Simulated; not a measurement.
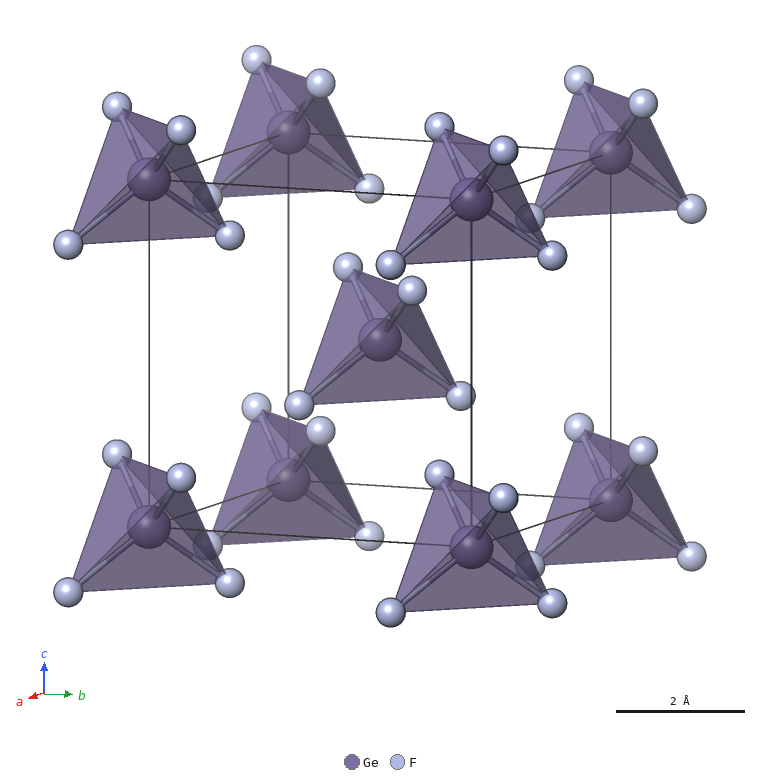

**Figure 1.** The structure as given in the input (polyhedral view of the cell 2 times as large as that of the calculation, set on its symmetry axes, seen slightly off an axis; polyhedra are completed across the faces of the cell). An atom can appear more than once, as a periodic image.

# Run report: GeF4, geometry relaxation (part 1 of 3)

System: GeF4 (5 atoms in the cell).
Method: DFT PBE, scalar-relativistic, plane waves, PAW, no spin polarisation.

The structure derives from an entry of the Crystallography Open Database.

**Output**
```
Engine: dft, aarch64-unknown-linux-gnu
Pseudopotentials: kind: paw
Pseudopotential: Ge, paw, valence charge 14, recommended cutoff 420 eV (normal), Ge.paw
Pseudopotential: F, paw, valence charge 7, recommended cutoff 420 eV (normal), F.paw
Functional definition: PBE
  parameter kappa = 0.804
  parameter beta = 0.06672455060314922
  exchange = pbe_x(kappa = kappa, mu = beta*pi^2/3)
  correlation = pbe_c(beta = beta)
Crystal: 5 atoms, lattice volume = 83.334 Å³
Basis set: ecut = 420 eV, 1601 PW (Γ), exchange–correlation on 64×64×64 points (8 copies of the dense FFT grid, shifted against one another)
Bands: 26, of which v1, the nominal top of the filled ones, is band 21 counted from 1 (20 counted from 0)
Symmetry: 24 space group operations
Space group: I-43m (ITA 217), of the structure as read, at distance tolerance 4.4e-5 Å
k-points: 29 of 512 (time reversal used)
Non-local potential: Ge, projectors of the file, l = 0: 2, l = 1: 2, l = 2: 3, l = 3: 1
Non-local potential: F, projectors of the file, l = 0: 2, l = 1: 2, l = 2: 1
PAW form: soft (Blöchl's): semilocal exchange-correlation on the pseudo side does not see the compensation charge
PAW one-centre angular grid: Ge, 590 points (default); XC on 64 Gauss nodes
PAW one-centre angular grid: F, 110 points (default); XC on 64 Gauss nodes
Initial density: superposition of atomic densities (neutral atoms: chi_scale 0, normalization atom), corrected by the library's trained network
Initial wavefunctions: pseudopotential atomic-orbital guess
Functional: x = pbe(κ = 0.804, μ = 0.2195149727645171), c = pbe(β = 0.06672455060314922)
SCF iter   1: F=—  HF=-7528.885287 eV  |F-HF|=—  |Δ(HF+E_count)|=         —  Δρ=1.03e-3  dr2=2.16e-4  ethr=1.77e-3  ⟨swp⟩=6.1  Hψ=3462  notcnv=0
preconditioner: auto → Resta (q_TF=auto, 2.434 Å⁻¹)  ε∞=2.5  [insulator: Δε(μ)=6.146 eV  Ē_g=21.361 eV  σ=0.050 eV  W_gap=1.00  n_scr=18 (ndim 8)  ℏωp=26.4 eV  f_vac=0.318  D(μ)=0.00/eV (n_scr^D=0)  ε∞_Penn≈2.5]
SCF iter   2: F=—  HF=-7528.887350 eV  |F-HF|=—  |Δ(HF+E_count)|=   2.06e-3  Δρ=5.64e-4  dr2=8.59e-5  ethr=5.14e-7  ⟨swp⟩=3.0  Hψ=1672  notcnv=0
SCF iter   3: F=—  HF=-7528.887551 eV  |F-HF|=—  |Δ(HF+E_count)|=   2.01e-4  Δρ=2.32e-4  dr2=1.92e-5  ethr=2.04e-7  ⟨swp⟩=2.5  Hψ=1121  notcnv=0  defer=1
SCF iter   4: F=—  HF=-7528.887592 eV  |F-HF|=—  |Δ(HF+E_count)|=   4.07e-5  Δρ=9.32e-5  dr2=3.39e-6  ethr=4.58e-8  ⟨swp⟩=2.0  Hψ=1189  notcnv=0  defer=1
SCF iter   5: F=—  HF=-7528.887592 eV  |F-HF|=—  |Δ(HF+E_count)|=   1.26e-7  Δρ=1.90e-5  dr2=2.93e-7  ethr=8.08e-9  ⟨swp⟩=2.0  Hψ=1334  notcnv=0  defer=1
SCF iter   6: F=-7528.887592 eV  HF=-7528.887592 eV  |F-HF|=1.11e-8  |Δ(HF+E_count)|=   2.03e-7  Δρ=5.57e-6  dr2=1.98e-8  ethr=2.38e-10  ⟨swp⟩=7.6  Hψ=3210  notcnv=0
SCF 1 converged in 6 iterations: F = -7528.887592 eV  dr2 = 1.98e-8
  greatest PAW one-centre occupation: 0.999 electrons in one spin orbital (limit 2), on the Ge atom at site 0 (counted from 0), in its partial waves of l = 2
relax step   1: F+E_penalty+E_count = -7528.88759205 eV  Δ(F+E_penalty+E_count) = +0.000e0 eV  max|allowed force component| = 9.583e-1 eV/Å  Δτ_max = 0.0000 Å  P = +8.006 GPa  Ω = 83.334 Å³  (6 SCF iters, dr2 threshold 1.00e-7 eV, accepted)
Crystal: 5 atoms, lattice volume = 88.539 Å³
Basis set: ecut = 420 eV, 1745 PW (Γ), exchange–correlation on 64×64×64 points (8 copies of the dense FFT grid, shifted against one another)
Initial density: handed on by an earlier stage of this run
Initial wavefunctions: those handed on with the density
iter 1 solved again at ethr=5.56e-5 eV; its pass at ethr=3.10e-3 eV (dr2=2.33e-2 eV) is discarded
SCF iter   1: F=—  HF=-7529.005151 eV  |F-HF|=—  |Δ(HF+E_count)|=         —  Δρ=5.51e-3  dr2=2.27e-2  ethr=5.56e-5  ⟨swp⟩=1.0  Hψ=3918  notcnv=0
preconditioner: auto → Resta (q_TF=auto, 2.409 Å⁻¹)  ε∞=2.5  [insulator: Δε(μ)=5.894 eV  Ē_g=20.866 eV  σ=0.050 eV  W_gap=1.00  n_scr=18 (ndim 8)  ℏωp=25.6 eV  f_vac=0.352  D(μ)=0.00/eV (n_scr^D=0)  ε∞_Penn≈2.5]
SCF iter   2: F=—  HF=-7528.997203 eV  |F-HF|=—  |Δ(HF+E_count)|=   7.95e-3  Δρ=2.38e-3  dr2=4.05e-3  ethr=5.40e-5  ⟨swp⟩=2.0  Hψ=1508  notcnv=0
SCF iter   3: F=—  HF=-7528.995826 eV  |F-HF|=—  |Δ(HF+E_count)|=   1.38e-3  Δρ=8.11e-4  dr2=4.88e-4  ethr=9.64e-6  ⟨swp⟩=2.7  Hψ=1392  notcnv=0
SCF iter   4: F=—  HF=-7528.995702 eV  |F-HF|=—  |Δ(HF+E_count)|=   1.24e-4  Δρ=1.68e-4  dr2=1.68e-5  ethr=1.16e-6  ⟨swp⟩=2.0  Hψ=1260  notcnv=0
SCF iter   5: F=—  HF=-7528.995707 eV  |F-HF|=—  |Δ(HF+E_count)|=   5.77e-6  Δρ=4.61e-5  dr2=1.31e-6  ethr=3.99e-8  ⟨swp⟩=2.6  Hψ=1434  notcnv=0
SCF iter   6: F=-7528.995707 eV  HF=-7528.995707 eV  |F-HF|=1.58e-7  |Δ(HF+E_count)|=   2.67e-7  Δρ=2.02e-5  dr2=2.30e-7  ethr=1.19e-9  ⟨swp⟩=6.6  Hψ=3308  notcnv=0
SCF 2 converged in 6 iterations: F = -7528.995707 eV  dr2 = 2.30e-7
relax step   2: F+E_penalty+E_count = -7528.99570704 eV  Δ(F+E_penalty+E_count) = -1.081e-1 eV  max|allowed force component| = 4.529e-1 eV/Å  Δτ_max = 0.0102 Å  P = +3.093 GPa  Ω = 88.539 Å³  energy of the carried Pulay correction = -1.955e-2 eV  (6 SCF iters, dr2 threshold 5.00e-7 eV, accepted)
Crystal: 5 atoms, lattice volume = 87.711 Å³
Basis set: ecut = 420 eV, 1721 PW (Γ), exchange–correlation on 64×64×64 points (8 copies of the dense FFT grid, shifted against one another)
iter 1 solved again at ethr=2.46e-5 eV; its pass at ethr=3.10e-3 eV (dr2=1.03e-2 eV) is discarded
SCF iter   1: F=—  HF=-7529.034332 eV  |F-HF|=—  |Δ(HF+E_count)|=         —  Δρ=8.65e-3  dr2=1.06e-2  ethr=2.46e-5  ⟨swp⟩=1.4  Hψ=3575  notcnv=0
preconditioner: auto → Resta (q_TF=auto, 2.413 Å⁻¹)  ε∞=2.5  [insulator: Δε(μ)=5.504 eV  Ē_g=20.726 eV  σ=0.050 eV  W_gap=1.00  n_scr=18 (ndim 8)  ℏωp=25.7 eV  f_vac=0.330  D(μ)=0.00/eV (n_scr^D=0)  ε∞_Penn≈2.5]
SCF iter   2: F=—  HF=-7529.033715 eV  |F-HF|=—  |Δ(HF+E_count)|=   6.17e-4  Δρ=3.78e-3  dr2=1.58e-3  ethr=2.46e-5  ⟨swp⟩=2.1  Hψ=1214  notcnv=0
SCF iter   3: F=—  HF=-7529.034148 eV  |F-HF|=—  |Δ(HF+E_count)|=   4.32e-4  Δρ=1.52e-3  dr2=2.44e-4  ethr=3.76e-6  ⟨swp⟩=2.4  Hψ=1085  notcnv=0
SCF iter   4: F=—  HF=-7529.034253 eV  |F-HF|=—  |Δ(HF+E_count)|=   1.05e-4  Δρ=1.48e-4  dr2=7.85e-6  ethr=5.82e-7  ⟨swp⟩=3.0  Hψ=1351  notcnv=0
SCF iter   5: F=—  HF=-7529.034252 eV  |F-HF|=—  |Δ(HF+E_count)|=   1.11e-6  Δρ=2.93e-5  dr2=6.41e-7  ethr=1.87e-8  ⟨swp⟩=2.0  Hψ=1130  notcnv=0
SCF iter   6: F=-7529.034251 eV  HF=-7529.034251 eV  |F-HF|=8.63e-9  |Δ(HF+E_count)|=   2.82e-7  Δρ=1.07e-5  dr2=9.39e-8  ethr=1.19e-9  ⟨swp⟩=5.6  Hψ=3178  notcnv=0
SCF 3 converged in 6 iterations: F = -7529.034251 eV  dr2 = 9.39e-8
relax step   3: F+E_penalty+E_count = -7529.03425145 eV  Δ(F+E_penalty+E_count) = -3.854e-2 eV  max|allowed force component| = 1.500e-2 eV/Å  Δτ_max = 0.0272 Å  P = +0.251 GPa  Ω = 87.711 Å³  energy of the carried Pulay correction = -1.652e-2 eV  (6 SCF iters, dr2 threshold 5.00e-7 eV, accepted)
Crystal: 5 atoms, lattice volume = 88.450 Å³
iter 1 solved again at ethr=7.55e-7 eV; its pass at ethr=3.10e-3 eV (dr2=3.17e-4 eV) is discarded
SCF iter   1: F=—  HF=-7529.031963 eV  |F-HF|=—  |Δ(HF+E_count)|=         —  Δρ=1.16e-3  dr2=3.13e-4  ethr=7.55e-7  ⟨swp⟩=2.0  Hψ=3777  notcnv=0
preconditioner: auto → Resta (q_TF=auto, 2.410 Å⁻¹)  ε∞=2.5  [insulator: Δε(μ)=5.513 eV  Ē_g=20.700 eV  σ=0.050 eV  W_gap=1.00  n_scr=18 (ndim 8)  ℏωp=25.6 eV  f_vac=0.337  D(μ)=0.00/eV (n_scr^D=0)  ε∞_Penn≈2.5]
SCF iter   2: F=—  HF=-7529.031908 eV  |F-HF|=—  |Δ(HF+E_count)|=   5.53e-5  Δρ=5.68e-4  dr2=6.79e-5  ethr=7.44e-7  ⟨swp⟩=3.0  Hψ=1187  notcnv=0
SCF iter   3: F=—  HF=-7529.031888 eV  |F-HF|=—  |Δ(HF+E_count)|=   1.97e-5  Δρ=1.54e-4  dr2=9.34e-6  ethr=1.62e-7  ⟨swp⟩=2.2  Hψ=1219  notcnv=0
SCF iter   4: F=—  HF=-7529.031886 eV  |F-HF|=—  |Δ(HF+E_count)|=   2.49e-6  Δρ=2.67e-5  dr2=4.46e-7  ethr=2.22e-8  ⟨swp⟩=2.0  Hψ=1292  notcnv=0
SCF iter   5: F=-7529.031886 eV  HF=-7529.031886 eV  |F-HF|=4.95e-9  |Δ(HF+E_count)|=   1.46e-7  Δρ=1.44e-5  dr2=7.37e-8  ethr=3.75e-10  ⟨swp⟩=5.2  Hψ=3258  notcnv=0
SCF 4 converged in 5 iterations: F = -7529.031886 eV  dr2 = 7.37e-8
relax step   4: F+E_penalty+E_count = -7529.03188603 eV  Δ(F+E_penalty+E_count) = +2.365e-3 eV  max|allowed force component| = 1.052e-3 eV/Å  Δτ_max = 0.0037 Å  P = -0.024 GPa  Ω = 88.450 Å³  energy of the carried Pulay correction = -1.923e-2 eV  (5 SCF iters, dr2 threshold 1.58e-7 eV, accepted)
Basis set: ecut = 420 eV, 1721 PW (Γ), exchange–correlation on 72×72×72 points (8 copies of the dense FFT grid, shifted against one another)
Initial wavefunctions: pseudopotential atomic-orbital guess (no wavefunctions were taken with the density)
iter 1 solved again at ethr=7.64e-7 eV; its pass at ethr=3.10e-3 eV (dr2=3.21e-4 eV) is discarded
SCF iter   1: F=—  HF=-7529.046816 eV  |F-HF|=—  |Δ(HF+E_count)|=         —  Δρ=1.08e-3  dr2=8.46e-5  ethr=7.64e-7  ⟨swp⟩=3.0  Hψ=5126  notcnv=0
preconditioner: auto → Resta (q_TF=auto, 2.410 Å⁻¹)  ε∞=2.5  [insulator: Δε(μ)=5.493 eV  Ē_g=20.681 eV  σ=0.050 eV  W_gap=1.00  n_scr=18 (ndim 8)  ℏωp=25.6 eV  f_vac=0.338  D(μ)=0.00/eV (n_scr^D=0)  ε∞_Penn≈2.5]
SCF iter   2: F=—  HF=-7529.054474 eV  |F-HF|=—  |Δ(HF+E_count)|=   7.66e-3  Δρ=5.11e-4  dr2=1.60e-5  ethr=2.01e-7  ⟨swp⟩=2.0  Hψ=1360  notcnv=0
SCF iter   3: F=—  HF=-7529.059173 eV  |F-HF|=—  |Δ(HF+E_count)|=   4.70e-3  Δρ=1.16e-4  dr2=1.26e-6  ethr=3.81e-8  ⟨swp⟩=2.3  Hψ=1369  notcnv=0
SCF iter   4: F=—  HF=-7529.059503 eV  |F-HF|=—  |Δ(HF+E_count)|=   3.30e-4  Δρ=2.31e-5  dr2=2.50e-7  ethr=2.99e-9  ⟨swp⟩=2.0  Hψ=1363  notcnv=0
SCF iter   5: F=—  HF=-7529.059505 eV  |F-HF|=—  |Δ(HF+E_count)|=   1.65e-6  Δρ=3.86e-6  dr2=1.78e-8  ethr=5.95e-10  ⟨swp⟩=2.0  Hψ=1276  notcnv=0
SCF iter   6: F=—  HF=-7529.059505 eV  |F-HF|=—  |Δ(HF+E_count)|=   1.75e-8  Δρ=1.10e-6  dr2=2.02e-9  ethr=4.24e-11  ⟨swp⟩=2.0  Hψ=861  notcnv=0
SCF iter   7: F=—  HF=-7529.059505 eV  |F-HF|=—  |Δ(HF+E_count)|=   1.27e-9  Δρ=3.20e-7  dr2=1.18e-10  ethr=4.80e-12  ⟨swp⟩=2.8  Hψ=1284  notcnv=0
SCF iter   8: F=-7529.059505 eV  HF=-7529.059505 eV  |F-HF|=1.82e-12  |Δ(HF+E_count)|=  2.00e-11  Δρ=4.77e-8  dr2=1.51e-12  ethr=1.00e-12  ⟨swp⟩=4.0  Hψ=2424  notcnv=0
SCF 5 converged in 8 iterations: F = -7529.059505 eV  dr2 = 1.51e-12
relax step   5: F+E_penalty+E_count = -7529.05950455 eV  Δ(F+E_penalty+E_count) = -2.762e-2 eV  max|allowed force component| = 2.862e-3 eV/Å  Δτ_max = 0.0000 Å  P = +0.547 GPa  Ω = 88.450 Å³  stress off target by 5.47e-1 GPa  SCF on the basis re-selected at this cell (its energy is not comparable with the rows above)  (8 SCF iters)
basis re-selected at this cell: Δ(F+E_penalty+E_count) = -2.762e-2 eV, ΔP = +0.571 GPa vs the last step (what re-selecting the basis moved, of the pressure what is left beyond the Pulay correction that the steps carried, after the strain that the cell walked since its last selection, with what the two solves' SCF thresholds leave and, on support functions, any second-order correction that the steps lacked; it is no measure of the basis error at this ecutwfc). The dense FFT grid was sized anew with the basis: this SCF ran on 36×36×36 points, the steps before it on 32×32×32, so part of this shift can come from that change (see relax.cell in the input reference). This SCF's stress stands 5.47e-1 GPa from its target on what of the cell is left free (relax.cell.stress_tol is 4.00e-2 GPa) and its largest allowed force component is 2.86e-3 eV/Å (relax.f_tol is 1.00e-2 eV/Å): not within both, so this SCF does not close the relaxation
Crystal: 5 atoms, lattice volume = 91.068 Å³
Basis set: ecut = 420 eV, 1745 PW (Γ), exchange–correlation on 72×72×72 points (8 copies of the dense FFT grid, shifted against one another)
iter 1 solved again at ethr=9.95e-6 eV; its pass at ethr=3.10e-3 eV (dr2=4.18e-3 eV) is discarded
SCF iter   1: F=—  HF=-7529.056425 eV  |F-HF|=—  |Δ(HF+E_count)|=         —  Δρ=4.89e-3  dr2=4.28e-3  ethr=9.95e-6  ⟨swp⟩=1.0  Hψ=3910  notcnv=0
preconditioner: auto → Resta (q_TF=auto, 2.398 Å⁻¹)  ε∞=2.5  [insulator: Δε(μ)=5.571 eV  Ē_g=20.617 eV  σ=0.050 eV  W_gap=1.00  n_scr=18 (ndim 8)  ℏωp=25.2 eV  f_vac=0.351  D(μ)=0.00/eV (n_scr^D=0)  ε∞_Penn≈2.5]
SCF iter   2: F=—  HF=-7529.055972 eV  |F-HF|=—  |Δ(HF+E_count)|=   4.53e-4  Δρ=2.36e-3  dr2=9.19e-4  ethr=9.95e-6  ⟨swp⟩=2.9  Hψ=1325  notcnv=0
SCF iter   3: F=—  HF=-7529.056000 eV  |F-HF|=—  |Δ(HF+E_count)|=   2.83e-5  Δρ=7.02e-4  dr2=1.64e-4  ethr=2.19e-6  ⟨swp⟩=2.2  Hψ=1218  notcnv=0
SCF iter   4: F=—  HF=-7529.055960 eV  |F-HF|=—  |Δ(HF+E_count)|=   4.03e-5  Δρ=9.86e-5  dr2=4.51e-6  ethr=3.91e-7  ⟨swp⟩=2.0  Hψ=1214  notcnv=0
SCF iter   5: F=—  HF=-7529.055963 eV  |F-HF|=—  |Δ(HF+E_count)|=   2.89e-6  Δρ=4.30e-5  dr2=6.64e-7  ethr=1.19e-9  ⟨swp⟩=6.4  Hψ=3371  notcnv=0
SCF iter   6: F=-7529.055963 eV  HF=-7529.055963 eV  |F-HF|=2.91e-8  |Δ(HF+E_count)|=   4.81e-8  Δρ=7.15e-6  dr2=2.93e-8  ethr=1.19e-9  ⟨swp⟩=5.0  Hψ=3185  notcnv=0
SCF 6 converged in 6 iterations: F = -7529.055963 eV  dr2 = 2.93e-8
relax step   6: F+E_penalty+E_count = -7529.05596301 eV  Δ(F+E_penalty+E_count) = +3.542e-3 eV  max|allowed force component| = 9.729e-4 eV/Å  Δτ_max = 0.0161 Å  P = +0.273 GPa  Ω = 91.068 Å³  energy of the carried Pulay correction = -1.045e-2 eV  (6 SCF iters, dr2 threshold 5.00e-7 eV, accepted)
Crystal: 5 atoms, lattice volume = 93.768 Å³
Basis set: ecut = 420 eV, 1865 PW (Γ), exchange–correlation on 72×72×72 points (8 copies of the dense FFT grid, shifted against one another)
iter 1 solved again at ethr=1.03e-5 eV; its pass at ethr=3.10e-3 eV (dr2=4.31e-3 eV) is discarded
```

Timing: the PBE cell relaxation behind this (5 atoms in its input) took 12 s of wall time on 8 threads of Arm Neoverse V2, with a peak memory of 0.49 GiB. The command was `dft run input.yaml --threads 8 --pin off --max-ram 15360MiB --backend cpu --events-out ev --progress --plain --runs-dir out`. The host was shared, and the program was a development build.
